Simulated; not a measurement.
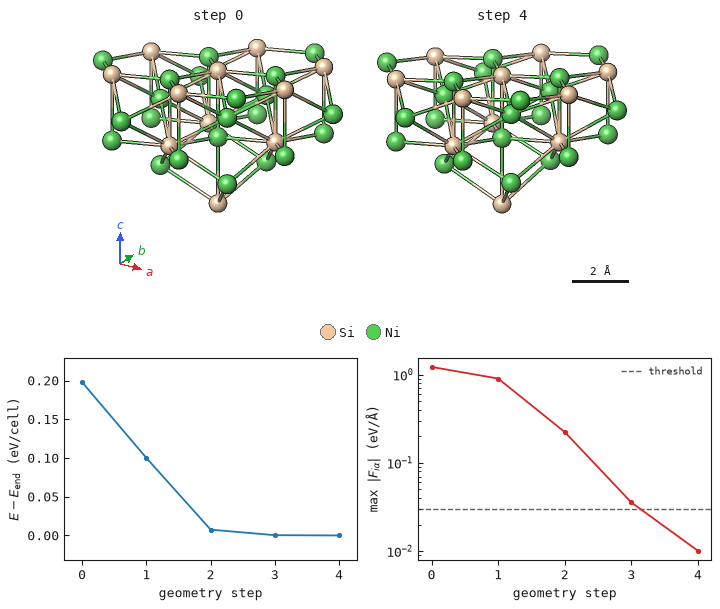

First and last geometry of a constrained relaxation of a slab of composition Si$_{5}$Ni$_{9}$ (cut from the P6_3/mmc phase), with the history of the run. Style: ball-and-stick. Shown: the atoms within 5.0 Å of the atom that moves most (axes of the 2 × 2 repeat of the cell, outlined in the plane, without the vacuum), slightly off an axis.

Case: clean slab, lower half held. The slab is the (0 0 1) face of SiNi2. 6 atoms are held fixed.

Computed with an electronic-structure code, DFT PBEsol, scalar-relativistic, plane waves, PAW.

Input file:
```yaml
crystal:
  lattice:
    - [3.8684636244, 0.0, 0.0]
    - [-1.9342318122, 3.3501877723, 0.0]
    - [0.0, 0.0, 26.8339704999]
  atoms:
    - { symbol: Si, position: [0.6666666667, 0.3333333333, 0.3167626647] }
    - { symbol: Ni, position: [0.3333333333, 0.6666666667, 0.3167626647] }
    - { symbol: Ni, position: [0.0, 0.0, 0.3625719985] }
    - { symbol: Si, position: [0.3333333333, 0.6666666667, 0.4083813323] }
    - { symbol: Ni, position: [0.6666666667, 0.3333333333, 0.4083813323] }
    - { symbol: Ni, position: [0.0, 0.0, 0.4541906662] }
    - { symbol: Si, position: [0.6666666667, 0.3333333333, 0.5] }
    - { symbol: Ni, position: [0.3333333333, 0.6666666667, 0.5] }
    - { symbol: Ni, position: [0.0, 0.0, 0.5458093338] }
    - { symbol: Si, position: [0.3333333333, 0.6666666667, 0.5916186677] }
    - { symbol: Ni, position: [0.6666666667, 0.3333333333, 0.5916186677] }
    - { symbol: Ni, position: [0.0, 0.0, 0.6374280015] }
    - { symbol: Si, position: [0.6666666667, 0.3333333333, 0.6832373353] }
    - { symbol: Ni, position: [0.3333333333, 0.6666666667, 0.6832373353] }
basis:
  ecutwfc: 420
kpoints:
  mp_grid: { grid: [9, 9, 1] }
hamiltonian:
  xc: pbesol
scf:
  occupations: { method: gaussian, width: 0.1 }
output:
  forces: true
  eigenvalues: true
  write_density: true
  write_potential: true
  elf: true
  volumetric_format: npy
relax:
  adjacent_minimum: "off"
  f_tol: 0.03
  max_steps: 70
  constraints: [{ sites: [0, 1, 2, 3, 4, 5] }]
efield:
  axis: 3
  dipole_correction: true
  ramp_width: 0.04
```

Command:
```bash
dft run input.yaml --threads 4 --pin off --max-ram 10240MiB --backend cpu --events-out ev --progress --plain --runs-dir out
```

Question: Read the history and describe the run.

Answer: It converged. The energy falls by 0.198 eV per cell of the calculation in 4 geometry steps. The largest force component left free by the constraints goes from 1.2 to 0.01 eV/Å. The atom that moves furthest is Si13 (0.18 Å along the normal (−c)). By element the largest moves are Si 0.18 Å, Ni 0.14 Å. The lattice vectors keep their values. Some distances before and after: Ni11–Si13 2.458 → 2.313 Å, Ni12–Si13 2.549 → 2.411 Å, Ni12–Ni14 2.549 → 2.454 Å, Ni9–Ni12 2.458 → 2.550 Å. Among the angles between lasting bonds that change: Si10–Ni12–Si13 180.0° → 170.6°, Si13–Ni12–Si13 98.7° → 106.7°, Si10–Ni12–Si10 98.7° → 95.2°.

```json
{"step": "0", "E − E(0), meV/atom": "0.00", "largest force component, eV/Å": "1.2235"}
{"step": "1", "E − E(0), meV/atom": "-6.98", "largest force component, eV/Å": "0.9035"}
{"step": "2", "E − E(0), meV/atom": "-13.59", "largest force component, eV/Å": "0.2236"}
{"step": "3", "E − E(0), meV/atom": "-14.10", "largest force component, eV/Å": "0.0356"}
{"step": "4", "E − E(0), meV/atom": "-14.13", "largest force component, eV/Å": "0.0101"}
```

Limits of the set-up: an element that often carries a moment was run without spin polarisation.

A run of the PBEsol relaxation behind this (14 atoms in its input) took 51 s (wall time) on 4 threads of Intel Xeon 6975P-C (Granite Rapids), with a peak memory of 1.3 GiB. The host was shared with other jobs. The program was a development build.
